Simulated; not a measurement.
**Single-point calculation, with input and output: Ir (part 1 of 2)**

The run: single-point calculation of Ir (slab, 12 atoms in the cell). Method and program: DFT PBE, scalar-relativistic, plane waves, PAW, no spin polarisation.

The structure derives from an entry of the Crystallography Open Database. It belongs to a series of runs on one base structure; here: the slab at its places in the relaxed adsorbed structure. Figures and captions count atoms from 1; the log counts them from 0 in places.

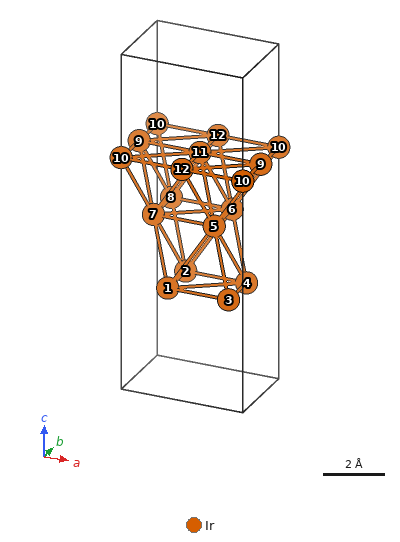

The structure (ball-and-stick view of the cell of the calculation, with the vacuum cut short, seen slightly off an axis; atoms are numbered from 1 in the order of the input). An atom can appear more than once, as a periodic image. Near neighbours in the periodic cell (some may lie outside the picture): Ir has 9 Ir at 2.69 to 2.74 Å; Ir has 12 Ir at 2.69 to 2.74 Å.

Results in brief

```csv
quantity,value
outcome,converged
electrons treated,204
free energy,−143216.2465 eV
"work function, top face",5.30 eV
"work function, bottom face",5.30 eV
Fermi energy,2.955 eV
gap on the k-point mesh,none (metallic)
work function (upper face),5.30 eV
largest force (length of the vector),0.005 eV/Å
hardware,"4 threads of Intel Xeon (Granite Rapids), 32 GiB of memory available, shared host"
wall time,9 s (CPU time 35 s)
peak memory,1.9 GiB
```

Spin–orbit coupling is left out, which matters for Ir.

The input
```yaml
crystal:
  lattice:
    - [5.4739356049, 0.0, 0.0]
    - [-2.7369678025, 4.7405672926, 0.0]
    - [0.0, 0.0, 24.6555497056]
  atoms:
    - { symbol: Ir, position: [0.3333333333, 0.1666666667, 0.3244705592] }
    - { symbol: Ir, position: [0.3333333333, 0.6666666667, 0.3244705592] }
    - { symbol: Ir, position: [0.8333333333, 0.1666666667, 0.3244705592] }
    - { symbol: Ir, position: [0.8333333333, 0.6666666667, 0.3244705592] }
    - { symbol: Ir, position: [0.6666717504, 0.333308957, 0.4126722955] }
    - { symbol: Ir, position: [0.6667083458, 0.8333611416, 0.4126386311] }
    - { symbol: Ir, position: [0.1666605467, 0.3333076901, 0.4126596321] }
    - { symbol: Ir, position: [0.1666871052, 0.8333514226, 0.412641228] }
    - { symbol: Ir, position: [3.78887e-05, 0.5000011375, 0.5008342771] }
    - { symbol: Ir, position: [1.90952e-05, 9.7599e-06, 0.5008431466] }
    - { symbol: Ir, position: [0.5000155245, 0.5000159657, 0.5008274526] }
    - { symbol: Ir, position: [0.500035232, -2.44368e-05, 0.5008482874] }
basis:
  ecutwfc: 420
kpoints:
  mp_grid: { grid: [4, 4, 1] }
hamiltonian:
  xc: pbe
scf:
  occupations: { method: gaussian, width: 0.1 }
output:
  forces: true
  eigenvalues: true
  write_density: true
  volumetric_format: npy
efield:
  axis: 3
  dipole_correction: true
  ramp_width: 0.04
```

Run as:
```bash
dft run input.yaml --threads 4 --pin off --max-ram 10240MiB --backend cpu --events-out ev --progress --plain --runs-dir out
```

Output
```
Engine: dft, x86_64-unknown-linux-gnu
Pseudopotentials: kind: paw
Pseudopotential: Ir, paw, valence charge 17, recommended cutoff 420 eV (normal), Ir.paw
Functional definition: PBE
  parameter kappa = 0.804
  parameter beta = 0.06672455060314922
  exchange = pbe_x(kappa = kappa, mu = beta*pi^2/3)
  correlation = pbe_c(beta = beta)
Crystal: 12 atoms, lattice volume = 639.801 Å³
Basis set: ecut = 420 eV, 12437 PW (Γ), exchange–correlation on 80×80×360 points (8 copies of the dense FFT grid, shifted against one another)
Bands: 123, of which v1, the nominal top of the filled ones, is band 102 counted from 1 (101 counted from 0)
Symmetry: 1 space group operations
Space group: P1 (ITA 1), of the structure as read, at distance tolerance 8.6e-5 Å
k-points: 10 of 16 (time reversal used)
Non-local potential: Ir, projectors of the file, l = 0: 3, l = 1: 2, l = 2: 2, l = 3: 1
PAW form: soft (Blöchl's): semilocal exchange-correlation on the pseudo side does not see the compensation charge
PAW one-centre angular grid: Ir, 590 points (default); XC on 64 Gauss nodes
Initial density: superposition of atomic densities (neutral atoms: chi_scale 0, normalization atom), corrected by the library's trained network
Initial wavefunctions: pseudopotential atomic-orbital guess
Functional: x = pbe(κ = 0.804, μ = 0.2195149727645171), c = pbe(β = 0.06672455060314922)
SCF iter   1: F=—  HF=-143216.227256 eV  |F-HF|=—  |Δ(HF+E_count)|=         —  Δρ=4.13e-3  dr2=5.62e-2  ethr=1.77e-3  p=-0.000 e·Å  D=-9.95e-7 V/Å  ΔV_dip=0.00 eV  dr2_dipole=1.70e-7  V_vac-E_F(+/−)=5.06/5.06 eV  ⟨swp⟩=8.4  Hψ=5477  notcnv=0  defer=18
efield: sawtooth ramp at fractional position 0.8927 (placed from the atoms, in the widest stretch of the axis that holds none; the zero of the levels goes with the place), width 0.0400; the density the first Hamiltonian is built on has a dipole p = -0.000 e·Å; the dipole correction subtracts the counter field D = -9.95e-7 V/Å, which shifts the + side's vacuum level by +0.00 eV against the − side's; the planar-averaged density in the ramp window peaks in size at 6.1e-6 e/Å³
preconditioner: auto → LDOS  [metal: Δε(μ)=0.039 eV  Ē_g=5.900 eV  σ=0.100 eV  W_gap=0.22  n_scr=106 (ndim 8)  ℏωp=15.3 eV  f_vac=0.664  D(μ)=21.74/eV (n_scr^D=162)  β→1.0]
SCF iter   2: F=—  HF=-143216.247686 eV  |F-HF|=—  |Δ(HF+E_count)|=   2.04e-2  Δρ=1.42e-3  dr2=6.22e-3  ethr=2.76e-5  p=0.000 e·Å  D=1.04e-5 V/Å  ΔV_dip=-0.00 eV  dr2_dipole=1.28e-6  V_vac-E_F(+/−)=5.28/5.28 eV  ⟨swp⟩=2.7  Hψ=2545  notcnv=0  defer=36
SCF iter   3: F=—  HF=-143216.246287 eV  |F-HF|=—  |Δ(HF+E_count)|=   1.40e-3  Δρ=4.87e-4  dr2=2.17e-3  ethr=3.05e-6  p=-0.000 e·Å  D=-2.53e-6 V/Å  ΔV_dip=0.00 eV  dr2_dipole=7.30e-8  V_vac-E_F(+/−)=5.29/5.29 eV  ⟨swp⟩=2.3  Hψ=2258  notcnv=0  defer=36
SCF iter   4: F=—  HF=-143216.246045 eV  |F-HF|=—  |Δ(HF+E_count)|=   2.42e-4  Δρ=2.46e-4  dr2=5.63e-4  ethr=1.06e-6  p=0.000 e·Å  D=3.23e-6 V/Å  ΔV_dip=-0.00 eV  dr2_dipole=7.75e-10  V_vac-E_F(+/−)=5.29/5.29 eV  ⟨swp⟩=2.0  Hψ=1688  notcnv=0  defer=36
SCF iter   5: F=—  HF=-143216.246033 eV  |F-HF|=—  |Δ(HF+E_count)|=   1.19e-5  Δρ=7.31e-5  dr2=1.75e-4  ethr=2.76e-7  p=-0.000 e·Å  D=-9.88e-6 V/Å  ΔV_dip=0.00 eV  dr2_dipole=2.76e-11  V_vac-E_F(+/−)=5.30/5.30 eV  ⟨swp⟩=2.2  Hψ=1792  notcnv=0  defer=36
SCF iter   6: F=—  HF=-143216.246021 eV  |F-HF|=—  |Δ(HF+E_count)|=   1.17e-5  Δρ=3.11e-5  dr2=2.05e-5  ethr=8.56e-8  p=0.000 e·Å  D=1.35e-6 V/Å  ΔV_dip=-0.00 eV  dr2_dipole=3.45e-9  V_vac-E_F(+/−)=5.30/5.30 eV  ⟨swp⟩=2.4  Hψ=1685  notcnv=0  defer=36
SCF iter   7: F=—  HF=-143216.246549 eV  |F-HF|=—  |Δ(HF+E_count)|=   5.28e-4  Δρ=1.02e-5  dr2=4.01e-6  ethr=1.01e-8  p=-0.000 e·Å  D=-6.43e-6 V/Å  ΔV_dip=0.00 eV  dr2_dipole=3.17e-10  V_vac-E_F(+/−)=5.30/5.30 eV  ⟨swp⟩=2.0  Hψ=1682  notcnv=0  defer=36
SCF iter   8: F=—  HF=-143216.246549 eV  |F-HF|=—  |Δ(HF+E_count)|=   2.02e-7  Δρ=4.53e-6  dr2=5.44e-7  ethr=1.96e-9  p=0.000 e·Å  D=5.78e-7 V/Å  ΔV_dip=-0.00 eV  dr2_dipole=1.00e-10  V_vac-E_F(+/−)=5.30/5.30 eV  ⟨swp⟩=2.1  Hψ=1697  notcnv=0  defer=36
SCF iter   9: F=-143216.246549 eV  HF=-143216.246549 eV  |F-HF|=1.00e-7  |Δ(HF+E_count)|=   2.59e-7  Δρ=2.30e-6  dr2=2.90e-8  ethr=4.90e-11  p=-0.000 e·Å  D=-4.90e-7 V/Å  ΔV_dip=0.00 eV  dr2_dipole=2.43e-13  V_vac-E_F(+/−)=5.30/5.30 eV  ⟨swp⟩=13.8  Hψ=6351  notcnv=0
SCF 1 converged in 9 iterations: F = -143216.246549 eV  dr2 = 2.90e-8
  greatest PAW one-centre occupation: 1.000 electrons in one spin orbital (limit 2), on the Ir atom at site 6 (counted from 0), in its partial waves of l = 0
```

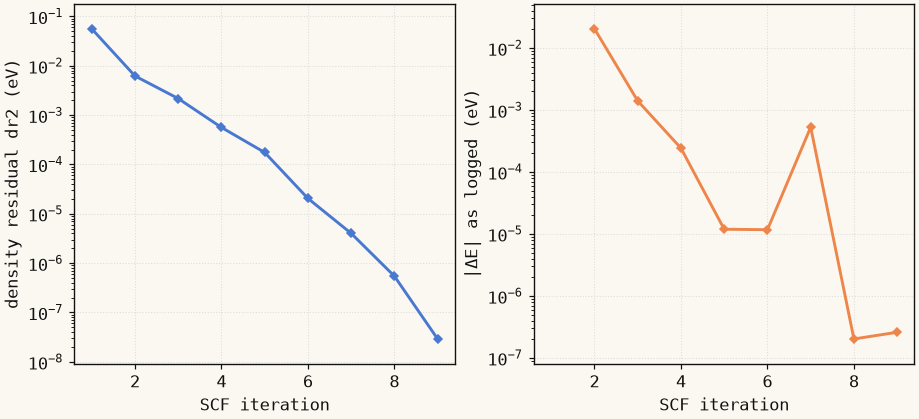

Convergence of the self-consistent field: density residual dr2 and size of the energy change against the SCF iteration. The residual falls at every step.

```
SCF converged after 9 iterations
Free energy (F): -143216.246549 eV
Harris-Foulkes:  -143216.246549 eV  (|F-HF|=1.00e-7)
Internal energy: -143216.133669 eV  (E = F + TS)
E sigma→0 (E₀):  -143216.190109 eV
Entropy (-TS):   -0.112880 eV (-9.407 meV/atom)
Fermi energy:    2.955301 eV
Dipole field:    D = -0.000001 V/Å  (p = -0.000003 e·Å, saw-weighted, corrected)
Work function:   Φ+ = 5.3038 eV   Φ− = 5.3037 eV
Levels:          The Fermi level and band energies are counted from a zero that moves with the ramp; work functions are not
--- Per-component energies (eV) ---
  E_band       = -5575.085268
  E_kinetic    = 7450.871817
  E_local      = -343598.511992  (includes V_loc(G=0)·N_el)
  E_nonlocal   = 876.809290
  E_hartree    = 168029.599154
  E_xc         = -3200.741020
  E_vxc        = -3580.587621  (∫ρ·V_xc dr)
  E_paw        = -110680.823718  (= ΣΔE_a)
  E_vpaw       = -2782.802378  (= ΣTr[D̂ρ^β])
  E_aug_tail   = 0.000671  (compensation charges beyond the density's cutoff)
  E_efield     = 0.000000  (sawtooth field / dipole correction)
  E_vefield    = -0.000000  (∫n·V_field dr)
  E_ewald      = 137906.662129
  E_smearing   = -0.112880  (= −TS)
  E_closure    = 0.000000  (closes the sum)
  Σ components = -143216.246549   (vs F -143216.246549, Δ=0.00e0)
--- Forces (eV/Å), atoms counted from 1 ---
  atom   1  Ir     0.00077009     0.00079556     0.00073305
  atom   2  Ir     0.00013773    -0.00060255     0.00013655
  atom   3  Ir    -0.00027230     0.00096265    -0.00001937
  atom   4  Ir     0.00038727    -0.00121155     0.00080805
  atom   5  Ir    -0.00052270     0.00218637    -0.00456921
  atom   6  Ir    -0.00137012    -0.00297382     0.00440114
  atom   7  Ir     0.00078406     0.00298456    -0.00183586
  atom   8  Ir     0.00078843    -0.00205458     0.00455136
  atom   9  Ir    -0.00077053     0.00090493     0.00062058
  atom  10  Ir     0.00080742    -0.00112424    -0.00298916
  atom  11  Ir     0.00075621    -0.00013736     0.00230769
  atom  12  Ir    -0.00149550     0.00026971    -0.00416894
  max |Σ_I F_I| component: 2.41e-5 eV/Å
--- Band table (eV; the first three rows and the last of 10) ---
  k-point 0: bands = ["-89.9533", "-89.9130", "-89.9129", "-89.9127", "-89.4821", "-89.4805", "-89.4431", "-89.4431", "-89.4430", "-89.4428", "-89.4428", "-89.4426", "-47.0944", "-47.0943", "-47.0942", "-47.0566", "-46.9679", "-46.9677", "-46.9676", "-46.6546", "-46.6546", "-46.6545", "-46.6534", "-46.6533", "-46.6533", "-46.5581", "-46.5581", "-46.5580", "-46.5115", "-46.5115", "-46.2821", "-46.2406", "-46.2405", "-46.2405", "-46.2267", "-46.2267", "-46.2267", "-46.2083", "-46.2082", "-46.2081", "-46.1595", "-46.1594", "-46.1594", "-46.1593", "-46.1064", "-46.1064", "-46.1009", "-46.1009", "-7.1483", "-5.1204", "-4.7347", "-4.4118", "-4.4118", "-4.4118", "-4.1504", "-4.1504", "-4.1504", "-3.6246", "-3.6246", "-3.6245", "-3.2479", "-3.2479", "-3.2478", "-1.7124", "-1.7124", "-1.7123", "-0.9529", "-0.9528", "-0.9526", "-0.7812", "-0.7812", "-0.7245", "-0.5356", "-0.4284", "-0.4283", "-0.4281", "-0.4053", "-0.4053", "0.0052", "0.0052", "0.2496", "0.2498", "0.2500", "1.6418", "1.6419", "1.6419", "1.7457", "1.7458", "1.7458", "1.7714", "1.8158", "1.8161", "2.5073", "2.5074", "3.2632", "3.2636", "3.2636", "3.2637", "3.4375", "3.4376", "3.4377", "3.6181", "3.6183", "3.8531", "3.8532", "3.8533", "3.8676", "3.8676", "3.8677", "4.2979", "4.2979", "4.2980", "4.4099", "4.4099", "4.4099", "6.0853", "6.0855", "6.0857", "6.3578", "6.3578", "6.3578", "7.9449", "8.1436"]
```
